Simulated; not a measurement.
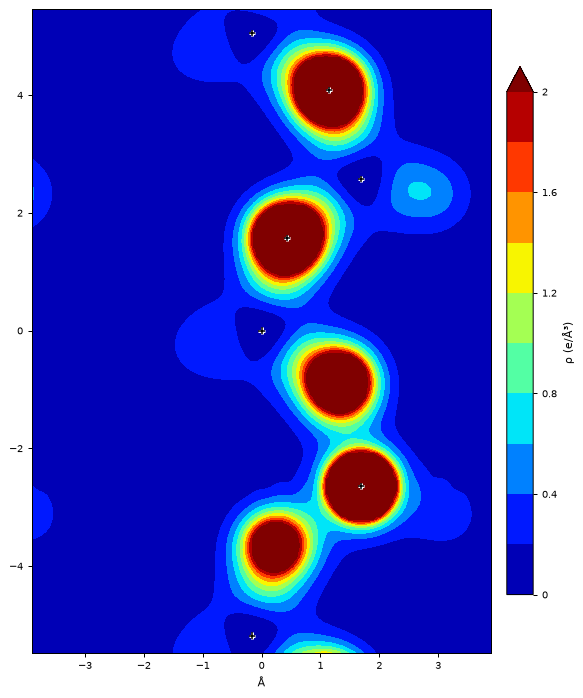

The valence pseudo-density on a plane through atoms (crosses mark nuclei in the plane).

Level of theory: DFT PBE, scalar-relativistic, plane waves, PAW.

Candidates:
A. GaSi7O16 (cell with a defect), a = 7.11 Å, b = 7.11 Å, c = 7.37 Å, α = 90.00°, β = 90.00°, γ = 90.00°. Spin-polarised.
B. Ga15P16Pb (cell charge +1, with a compensating background) (cell with a defect), a = 9.54 Å, b = 9.54 Å, c = 9.54 Å, α = 109.47°, β = 109.47°, γ = 109.47°. 
C. Ti9VO20 (cell charge +1, with a compensating background) (cell with a defect), a = 7.72 Å, b = 7.72 Å, c = 7.72 Å, α = 102.18°, β = 113.24°, γ = 113.24°. The program warned that a starting moment wasn't kept; spin-polarised, but the moments vanished.

> Which system is this?

Candidate A: GaSi7O16 on the (101̄) plane of the calculation cell, which holds Ga, Si and O. Si–O (1.63 Å): ρ is about 1.2 e/Å³ halfway.

Time and hardware: 3 timed runs behind this (PBE relaxation; inputs of 24 to 32 atoms) needed 22 to 66 s of wall time each, on 8 threads of Arm Neoverse V1 or Arm Neoverse V2. The hosts were shared, so the times are rough. The program was a development build.
